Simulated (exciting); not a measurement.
## A series of single points on ZrN

System: ZrN (Fm-3m, 2 atoms in the cell).
Method: Kohn-Sham DFT of a periodic cell, PBE, all-electron LAPW+lo, shipped species files, no spin polarisation (exciting sodium).

The 7 runs differ only in the geometry, by an even scaling of the cell at fixed fractional positions. The structure derives from an entry of the Crystallography Open Database.

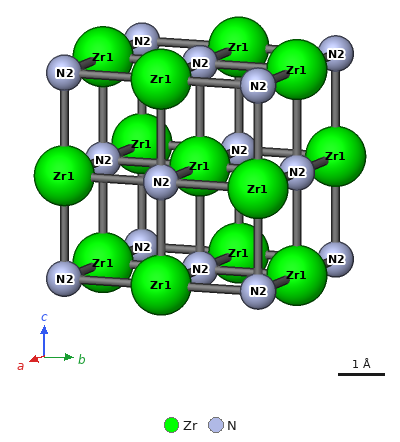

Figure 1. The structure of run 4 (ball-and-stick view of the cell 4 times as large as that of the calculation, set on its symmetry axes, seen slightly off an axis; atoms are numbered from 1 in the order of the input).

**Input of run 4**
```
<input>
  <title>ZrN</title>
  <structure speciespath="./" tshift="false">
    <crystal scale="1">
      <basevect>0.000000000000 4.346370086639 4.346370086639</basevect>
      <basevect>4.346370086639 0.000000000000 4.346370086639</basevect>
      <basevect>4.346370086639 4.346370086639 0.000000000000</basevect>
    </crystal>
    <species speciesfile="Zr.xml" rmt="2.3">
      <atom coord="0.500000000000 0.500000000000 0.500000000000"/>
    </species>
    <species speciesfile="N.xml" rmt="1.45">
      <atom coord="0.000000000000 0.000000000000 0.000000000000"/>
    </species>
  </structure>
  <groundstate do="fromscratch" ngridk="10 10 10" rgkmax="7.5" gmaxvr="14" lmaxapw="10" lmaxmat="10" lmaxvr="8" xctype="GGA_PBE" stype="Fermi Dirac" swidth="0.00183747" nempty="14" ValenceRelativity="iora*" epsengy="1e-05" epspot="1e-05" maxscl="60" tforce="true" outputlevel="normal"/>
  <properties>
    <chargedensityplot>
      <plot3d>
        <box grid="17 17 17">
          <origin coord="0 0 0"/>
          <point coord="1 0 0"/>
          <point coord="0 1 0"/>
          <point coord="0 0 1"/>
        </box>
      </plot3d>
    </chargedensityplot>
    <elfplot>
      <plot3d>
        <box grid="17 17 17">
          <origin coord="0 0 0"/>
          <point coord="1 0 0"/>
          <point coord="0 1 0"/>
          <point coord="0 0 1"/>
        </box>
      </plot3d>
    </elfplot>
    <exccplot>
      <plot3d>
        <box grid="17 17 17">
          <origin coord="0 0 0"/>
          <point coord="1 0 0"/>
          <point coord="0 1 0"/>
          <point coord="0 0 1"/>
        </box>
      </plot3d>
    </exccplot>
  </properties>
</input>
```

Command:
```bash
OMP_NUM_THREADS=1 exciting_smp
```

Run 5 has the same physical settings and fractional positions; its lattice vectors (Å) are:
```
   0.000000    2.315232    2.315232
   2.315232    0.000000    2.315232
   2.315232    2.315232    0.000000
```

**Results, with one run withheld**

```tsv
run	volume per atom (Å³)	free energy per atom, from the lowest run given (meV)
1	11.437	34.63
2	11.680	14.10
3	11.924	2.91
4	12.167	0.00
5	12.410	?
6	12.654	15.91
7	12.897	33.24
```

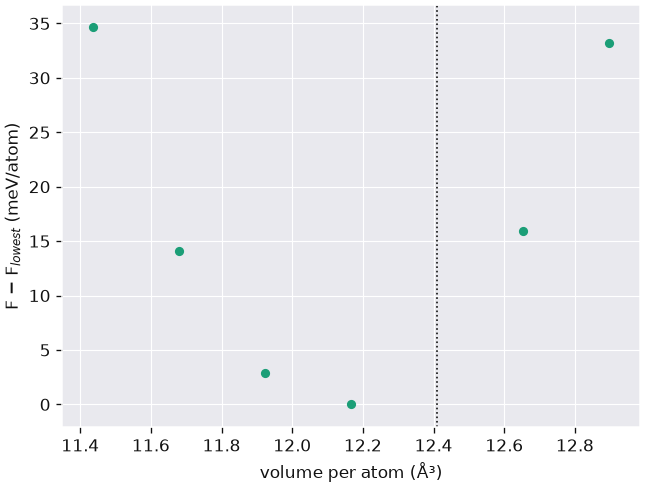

Figure 2. Free energy per atom of the runs given; the dotted line marks run 5.

Fit the runs given and predict run 5.

A cubic polynomial in V^(−2/3) (the Birch–Murnaghan form), fitted to the 6 runs given, misses them by at most 0.03 meV per atom. With x = V^(−2/3) − 0.18965 Å⁻², it reads F = −0.014341 + 334.31 x + 5.9174e+05 x² + 6.094e+05 x³ (meV per atom). At run 5 it gives 4.58 meV per atom, and the run itself gives 4.61. The fit has its minimum at 12.135 Å³ per atom, where V d²F/dV² gives 249 GPa: the bulk modulus at this level, since symmetry fixes the shape and the positions.

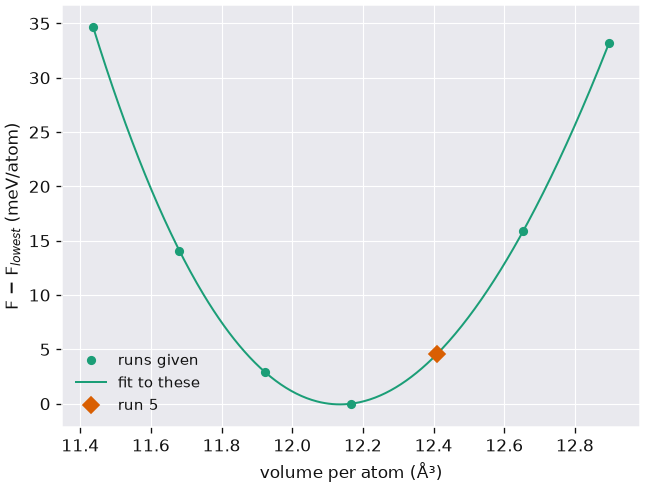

Figure 3. The fit and the withheld run.

**Some lines of the output (run 5)**
```
[...]
 DOS at Fermi energy (states/Ha/cell)       :        22.54275967
 Absolute change in total energy   (target) :  0.286681E-04  ( 0.100000E-04)
 Total energy                               :     -3654.10428622
 Fermi energy                               :         0.49568544
 DOS at Fermi energy (states/Ha/cell)       :        22.54264526
 Absolute change in total energy   (target) :  0.184409E-04  ( 0.100000E-04)
 Total energy                               :     -3654.10428474
 DOS at Fermi energy (states/Ha/cell)       :        22.54265236
 Absolute change in total energy   (target) :  0.147421E-05  ( 0.100000E-04)
 Total energy                               :     -3654.10428449
 DOS at Fermi energy (states/Ha/cell)       :        22.54265101
 Absolute change in total energy   (target) :  0.251674E-06  ( 0.100000E-04)
 Total energy                               :     -3654.10428451
 DOS at Fermi energy (states/Ha/cell)       :        22.54265059
```

Notes: The cell holds an odd number of electrons but the run has no spin polarisation.

Wall-clock times with 2 atoms in the input: PBE equation of state (6 runs), 2.7 to 3.5 min each; PBE single point, 3.1 min. They ran on one thread of Arm Neoverse V1. This isn't a like-for-like benchmark. The hosts were shared with other jobs.
